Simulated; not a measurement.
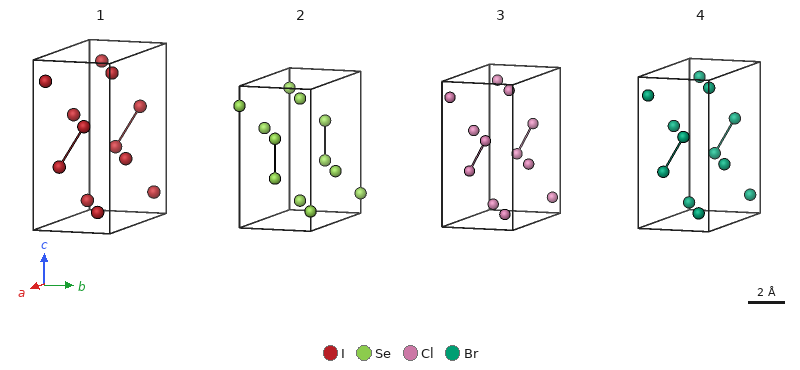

One structure type (space group Cmce for the parent) with different elements on its sites, each relaxed in cell and atoms to zero pressure (within 0.1 GPa). Style: ball-and-stick. Shown: the conventional cell (2 times the calculation's cell), slightly off an axis. Lengths and directions refer to the drawn axes.

All numbers below come from DFT PBE, scalar-relativistic, plane waves, PAW. Settings: plane-wave cutoff 420 eV; occupations gaussian; no spin polarisation. The k-mesh is chosen for each cell (6×6×4, 12×12×6, 8×8×4). Smearing widths differ between the runs.

Q: Give the formulas, and rank the crystals by volume per atom, smallest first.

A: 3 = Cl (35.7 Å³), 2 = Se (36.8 Å³), 4 = Br (40.1 Å³), 1 = I (53.6 Å³).

Q: Which have a band gap?

A: I: 1.05 eV; Se: metallic; Cl: 2.29 eV; Br: 1.37 eV.

Limits of the set-up: without a dispersion correction the spacing of layers or molecules that only dispersion holds together is unreliable.

Run times: 4 of the runs behind this (PBE cell relaxation; inputs of 4 atoms) needed 15 s to 10 min of wall time each, on one thread of Arm Neoverse V2. The hosts were shared, and the program was a development build.
